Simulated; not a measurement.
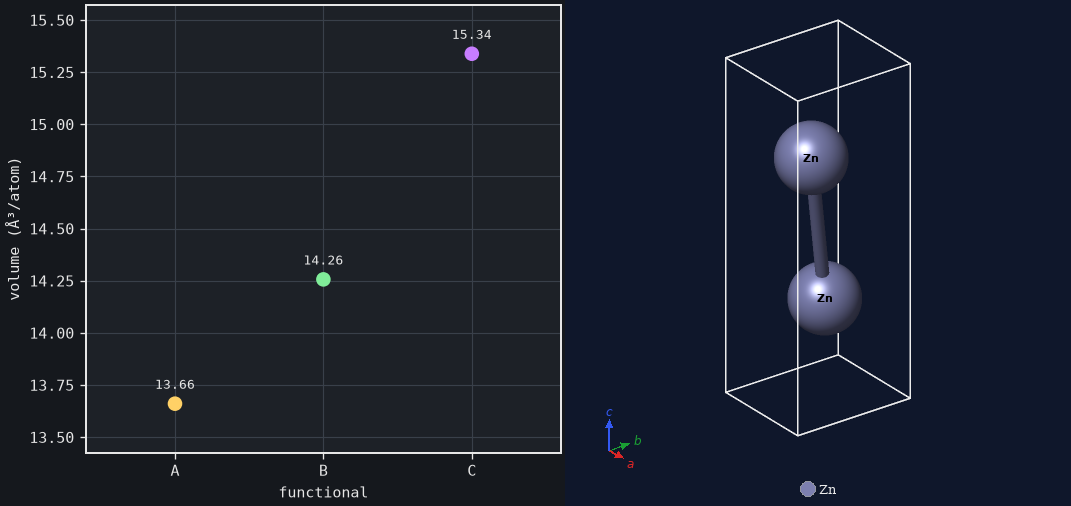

Plotted: volume by functional for Zn, space group P6_3/mmc (No. 194). The labels are replaced by letters. In alphabetical order the cases are: LDA; PBE; PBE+D3(BJ). The conventional cell is drawn beside the plot.

The cell holds 2 atoms.

How it was computed, with an electronic-structure code: volume and cell lengths of one structure relaxed by several density functionals; plane waves with PAW datasets, Γ-centred k mesh. All runs: no spin polarisation.

- occupations: Gaussian
- smearing width: 0.1 eV

The space group named is that of the starting cell.

### Which letter stands for which functional?

A: LDA (13.7 Å³/atom); B: PBE+D3(BJ) (14.3 Å³/atom); C: PBE (15.3 Å³/atom).

Run times: 3 of the runs behind this (inputs of 2 atoms) needed 26 to 44 s of wall time each, on one thread of Arm Neoverse V2. The hosts were shared, and the program was a development build.
